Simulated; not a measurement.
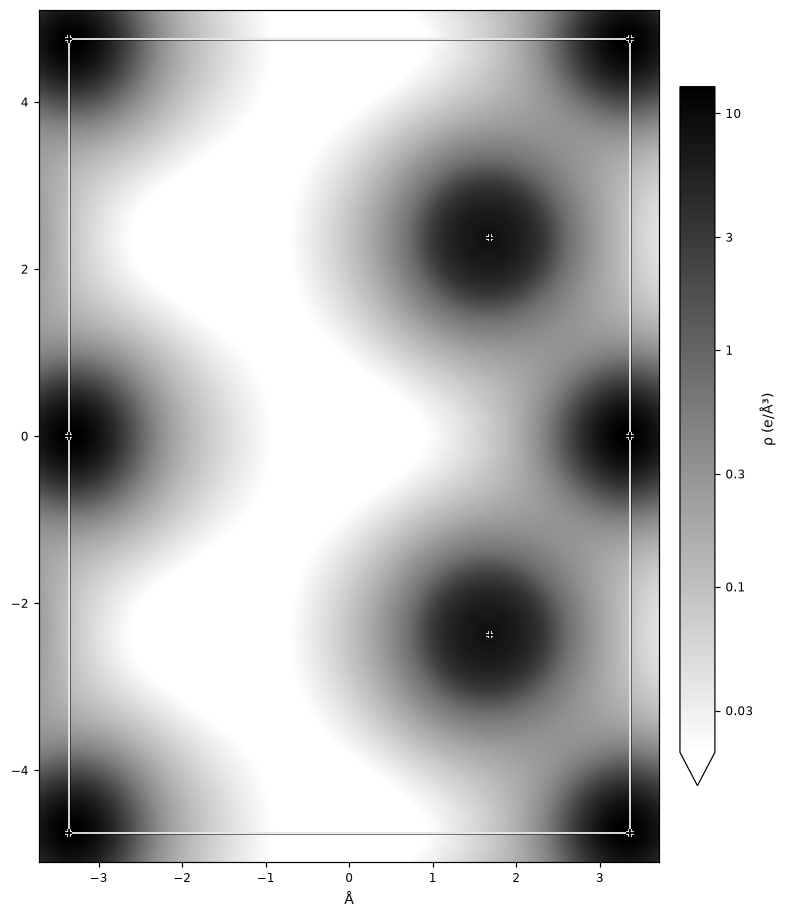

The valence electron density on a plane through atoms (crosses mark nuclei in the plane).

Level of theory: DFT PBEsol, scalar-relativistic, plane waves, PAW.

Candidates:
A. ZnO (slab), a = 3.23 Å, b = 3.23 Å, c = 28.67 Å, α = 90.00°, β = 90.00°, γ = 120.00°. 
B. InBi, a = 6.72 Å, b = 6.72 Å, c = 6.72 Å, α = 90.00°, β = 90.00°, γ = 90.00°. Space group F-43m; a cell that goes back to a database of computed crystals (as listed there, or changed since), not necessarily the ambient phase.
C. CdPS$_{3}$, a = 6.18 Å, b = 6.18 Å, c = 20.14 Å, α = 90.00°, β = 90.00°, γ = 120.00°. Space group R-3; a cell that goes back to a database of computed crystals (as listed there, or changed since), not necessarily the ambient phase.

### Which candidate gave the map?

Candidate B: InBi on the (011) plane of the conventional cell, which holds In and Bi. In–Bi (2.91 Å): ρ is about 0.32 e/Å³ halfway.

Time and hardware: 3 timed runs behind this (inputs of 2 to 12 atoms) took 8.6 s to 3.5 min of wall time each, on 1 to 2 threads of AMD EPYC 9R45 (Zen 5) or Intel Xeon Platinum 8259CL (Skylake/Cascade Lake), where recorded. Some hosts were shared, and the program was a development build.
